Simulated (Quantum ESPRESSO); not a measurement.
# BiTe: 7 runs along one coordinate

System: BiTe (2 atoms in the cell).
Method: Kohn-Sham DFT of a periodic cell, LDA, PseudoDojo 0.4.1 SR LDA standard, no spin polarisation (Quantum ESPRESSO 7.5).

The 7 runs differ only in the geometry, by an even scaling of the cell at fixed fractional positions. The structure derives from an entry of the Crystallography Open Database.

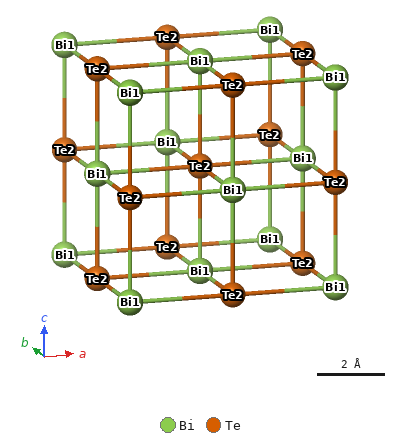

Figure 1. The structure of run 4 (ball-and-stick view of the cell 4 times as large as that of the calculation, set on its symmetry axes, seen slightly off an axis; atoms are numbered from 1 in the order of the input). An atom can appear more than once, as a periodic image.

**Input of run 4**
```
&CONTROL
  calculation = 'scf'
  prefix = 'pwscf'
  outdir = './tmp'
  pseudo_dir = './pseudo'
  tstress = .true.
  disk_io = 'nowf'
/
&SYSTEM
  ibrav = 0
  nat = 2
  ntyp = 2
  ecutwfc = 80
  nbnd = 23
  occupations = 'smearing'
  smearing = 'fd'
  degauss = 0.00367493
/
&ELECTRONS
  conv_thr = 4d-10
  electron_maxstep = 120
  mixing_beta = 0.5
/
ATOMIC_SPECIES
Bi   208.9804 Bi.upf
Te   127.6000 Te.upf
CELL_PARAMETERS angstrom
   0.0000000000    3.2350000000    3.2350000000
   3.2350000000    0.0000000000    3.2350000000
   3.2350000000    3.2350000000    0.0000000000
ATOMIC_POSITIONS crystal
Bi     0.0000000000    0.0000000000    0.0000000000
Te     0.5000000000    0.5000000000    0.5000000000
K_POINTS automatic
7 7 7 0 0 0
```

Command:
```bash
OMP_NUM_THREADS=1 mpirun -n 2 pw.x -nk 2 -in pw.in > pw.out
```

Run 6 differs from it as follows:
```diff
-   0.0000000000    3.2350000000    3.2350000000
-   3.2350000000    0.0000000000    3.2350000000
-   3.2350000000    3.2350000000    0.0000000000
+   0.0000000000    3.2775706714    3.2775706714
+   3.2775706714    0.0000000000    3.2775706714
+   3.2775706714    3.2775706714    0.0000000000
```

**Results, with one run withheld**

| run | volume per atom (Å³) | free energy per atom, from the lowest run given (meV) | pressure (GPa) |
| --- | --- | --- | --- |
| 1 | 31.824 | 0.00 | 0.54 |
| 2 | 32.501 | 0.21 | −0.64 |
| 3 | 33.178 | 5.14 | −1.69 |
| 4 | 33.855 | 14.27 | −2.63 |
| 5 | 34.532 | 27.15 | −3.47 |
| 6 | 35.209 | ? | ? |
| 7 | 35.886 | 62.56 | −4.88 |

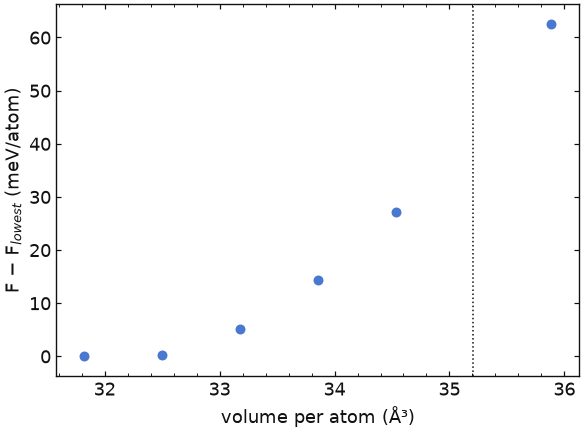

Figure 2. Free energy per atom of the runs given; the dotted line marks run 6.

What should run 6 give?

A cubic polynomial in V^(−2/3) (the Birch–Murnaghan form), fitted to the 6 runs given, misses them by under 0.01 meV per atom. With x = V^(−2/3) − 0.09606 Å⁻², it reads F = 10.2 − 7412.6 x + 1.2717e+06 x² + 3.1787e+06 x³ (meV per atom). At run 6 it gives 43.37 meV per atom, and the run itself gives 43.37. The slope of the fit gives a pressure −dF/dV of −4.20 GPa there, and the run prints −4.22 GPa. The fit has its minimum at 32.131 Å³ per atom, where V d²F/dV² gives 56.4 GPa: the bulk modulus at this level, since symmetry fixes the shape and the positions.

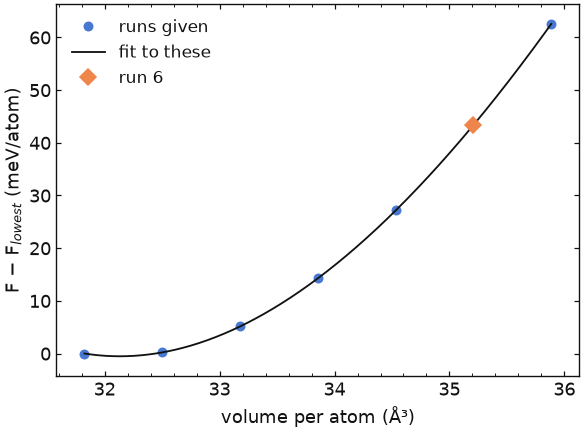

Figure 3. The fit and the withheld run.

**Some lines of the output (run 6)**
```
[...]
     unit-cell volume          =     475.2070 (a.u.)^3
     number of k points=    20  Fermi-Dirac smearing, width (Ry)=  0.0037
     total energy              =    -373.10643631 Ry
     total energy              =    -373.10894242 Ry
     total energy              =    -373.10933969 Ry
     total energy              =    -373.10935173 Ry
     total energy              =    -373.10935238 Ry
     total energy              =    -373.10935243 Ry
     the Fermi energy is     9.1058 ev
!    total energy              =    -373.10935243 Ry
     The total energy is F=E-TS. E is the sum of the following terms:
     Computing stress (Cartesian axis) and pressure
          total   stress  (Ry/bohr**3)                   (kbar)     P=      -42.15
```

Notes: Spin–orbit coupling is left out, which matters for Bi.

Run times: 7 timed runs behind this (LDA single point; inputs of 2 atoms) took 10 to 13 s of wall time each (median 11 s), on 2 MPI ranks of Intel Xeon 6975P-C (Granite Rapids). The hosts were shared, so the times are rough.
